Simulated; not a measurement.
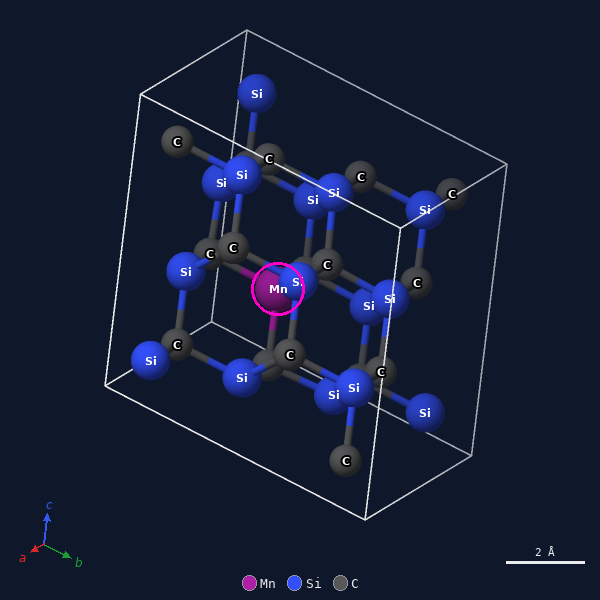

The image is a ball-and-stick drawing of a crystal, viewed slightly off an axis. The frame is the supercell; atoms at its boundary are shown with their periodic copies. The host is SiC, in a cell of 32 sites, and the cell carries a charge of -1. A ring marks the defect's site.

### Spot the defect.

Manganese on a silicon site (a substitutional impurity). It is bonded to four C in a tetrahedral arrangement at about 2.0 Å.

All computed values are from DFT PBE, scalar-relativistic, plane waves, PAW. Settings: a cutoff energy of 420 eV, k-grid 2×2×2, Gaussian smearing of 0.01 eV, collinear spins.

### Is a magnetic moment found?

Yes, a net moment of 3.8 μB per cell in this solution.

The atoms were relaxed in the host's cell with DFT PBE, scalar-relativistic, plane waves, PAW.

Timing: a run of the PBE relaxation behind this (32 atoms in its input) took 40 s (wall time) on 4 threads of Arm Neoverse N1, with a peak memory of 1.1 GiB. The machine was shared, so the time is rough. The program was a development build.
